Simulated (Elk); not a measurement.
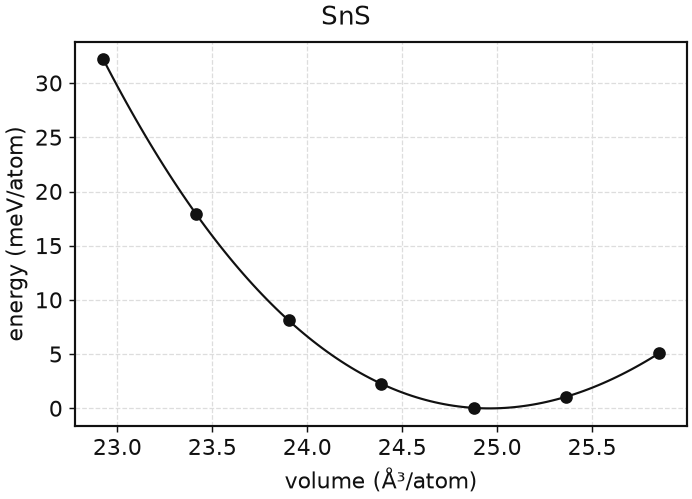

The picture above shows the energy against volume for SnS, space group Fm-3m (No. 225).

The given structure:
```
Sn S
1.0
     0.00000    2.90000    2.90000
     2.90000    0.00000    2.90000
     2.90000    2.90000    0.00000
Sn S
1 1
Cartesian
  2.9000 2.9000 2.9000
  0.0000 0.0000 0.0000
```

Computed with Elk 11.2.3 (patched build): all-electron LAPW DFT, no spin polarisation; energies at scaled volumes of the given cell, shape and fractions fixed, counted from the fit's minimum, third-order Birch-Murnaghan fit. Level: PBE.

k mesh 8×8×8; occupations Fermi–Dirac; smearing width 0.05 eV; potentials APW+lo converged; program settings rgkmax 10.

This calculation gives: equilibrium volume 24.96 Å³/atom and bulk modulus 54.0 GPa.

Now Sn is replaced by Y on all its sites, which gives YS in the same structure. Predict the effect.

The equilibrium volume falls from 24.96 to 21.16 Å³/atom (−15 %) and the bulk modulus rises from 54.0 to 93.8 GPa (+74 %).

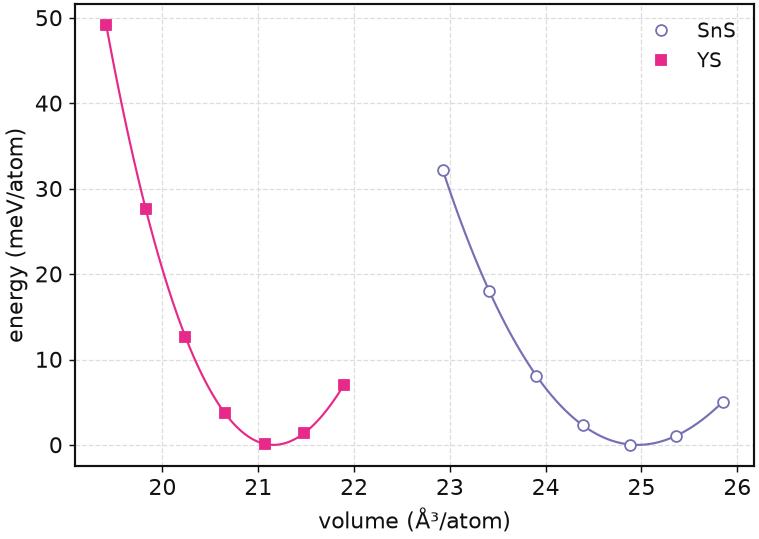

The two results together.

V0 and the bulk modulus come from third-order Birch–Murnaghan fits.

Cost: of two timed runs behind this (PBE single point; inputs of 2 atoms), the shorter needed 2.2 min of wall time and the longer 5.1 min, on 4 threads of Arm Neoverse N1 or Arm Neoverse V2. Launch command: `OMP_NUM_THREADS=4 elk`. The hosts were shared, so the times are rough.
